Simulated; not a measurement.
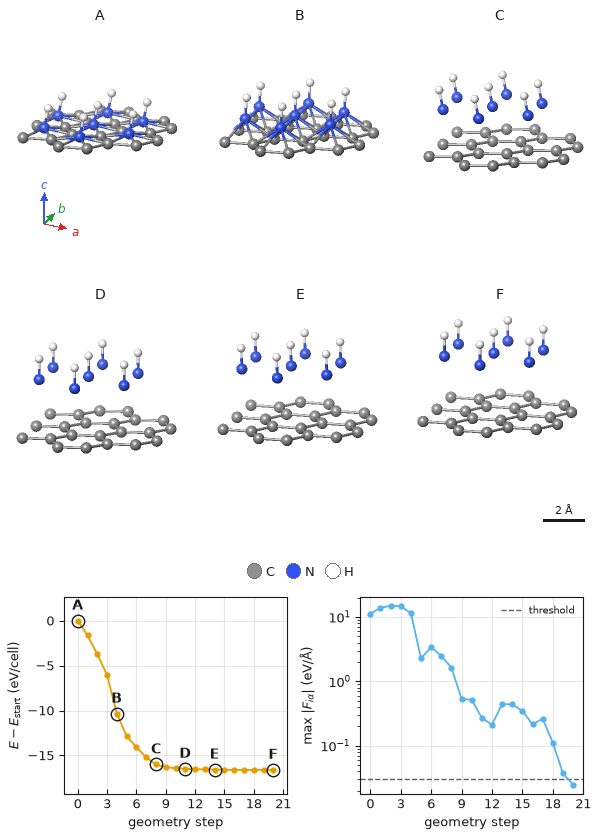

Frames of a constrained relaxation of a slab of composition HC8N (cut from the Fd-3m phase), marked on the history of the run. Style: ball-and-stick. Shown: the atoms within 4.2 Å of the atom that moves most (axes of the 3 × 3 repeat of the cell, outlined in the plane, without the vacuum), slightly off an axis.

Case: NH put at a hollow C-C site. The slab is the (1 1 1) face of C with NH on it. 4 atoms are held fixed.

Theory: DFT PBEsol, scalar-relativistic, plane waves, PAW.

Input
```yaml
crystal:
  lattice:
    - [2.5129226041, 0.0, 0.0]
    - [-1.2564613021, 2.1762548129, 0.0]
    - [0.0, 0.0, 26.6683263218]
  atoms:
    - { symbol: C, position: [0.3333333333, 0.6666666667, 0.3187301631] }
    - { symbol: C, position: [0.0, 0.0, 0.3379645227] }
    - { symbol: C, position: [0.0, 0.0, 0.3956676016] }
    - { symbol: C, position: [0.6666666667, 0.3333333333, 0.4149019612] }
    - { symbol: C, position: [0.6666666667, 0.3333333333, 0.4851264275] }
    - { symbol: C, position: [0.3333333333, 0.6666666667, 0.4929052213] }
    - { symbol: C, position: [0.3333333333, 0.6666666667, 0.6185767168] }
    - { symbol: C, position: [0.0, 0.0, 0.6186586528] }
    - { symbol: "N", position: [0.6666666667, 0.3333333333, 0.6276580927], spin: 2.0 }
    - { symbol: H, position: [0.7580868627, 0.3871740265, 0.6651557589] }
basis:
  ecutwfc: 420
kpoints:
  mp_grid: { grid: [12, 12, 1] }
hamiltonian:
  xc: pbesol
scf:
  occupations: { method: gaussian, width: 0.05 }
output:
  forces: true
  eigenvalues: true
  populations: true
  write_density: true
  write_potential: true
  elf: true
  volumetric_format: npy
magnetization:
  spin_polarized: true
relax:
  adjacent_minimum: "off"
  f_tol: 0.03
  max_steps: 70
  constraints: [{ sites: [0, 1, 2, 3] }]
efield:
  axis: 3
  dipole_correction: true
  ramp_width: 0.04
```

Command:
```bash
dft run input.yaml --threads 2 --pin off --max-ram 5120MiB --backend cpu --events-out ev --progress --plain --runs-dir out
```

> Describe the path.

H10 moves most: 2.63 Å along the normal (+c). Largest moves by element: H 2.63 Å, N 2.57 Å, C 0.24 Å. The lattice vectors keep their values. Near-neighbour distances that change, for instance: C7–N9 1.471 → 3.388 Å, N9–H10 1.020 → 1.052 Å. Near contacts open, among them: C7–N9 (1.47 → 3.38 Å), C7–N9 (1.47 → 3.39 Å), C8–N9 (1.47 → 3.38 Å), C8–N9 (1.47 → 3.39 Å). After 20 geometry steps the energy has fallen by 16.614 eV per cell of the calculation. Largest force component left free by the constraints: 11 eV/Å at the start, 0.025 eV/Å at the end. The program noted that the starting moments weren't kept. The run may lie on a higher electronic state than the lowest, so the end point isn't shown to be the ground-state structure. The run took 21 min on 2 threads of Arm Neoverse V2, on a shared host, peak memory 1.5 GiB. From step 0 to 4: H10 moves most (0.54 Å), energy −10.350 eV per cell of the calculation. From step 4 to 8: C7 moves most (0.75 Å), energy −5.655 eV per cell of the calculation. From step 8 to 11: H10 moves most (0.51 Å), energy −0.483 eV per cell of the calculation. From step 11 to 14: N and H atoms move most (0.56 Å), energy −93.8 meV per cell of the calculation. From step 14 to 20: N and H atoms move most (0.67 Å), energy −32.8 meV per cell of the calculation.

Limits of the set-up: the periodic images lie only 2.5 Å apart, so the values are limited by the cell's size.
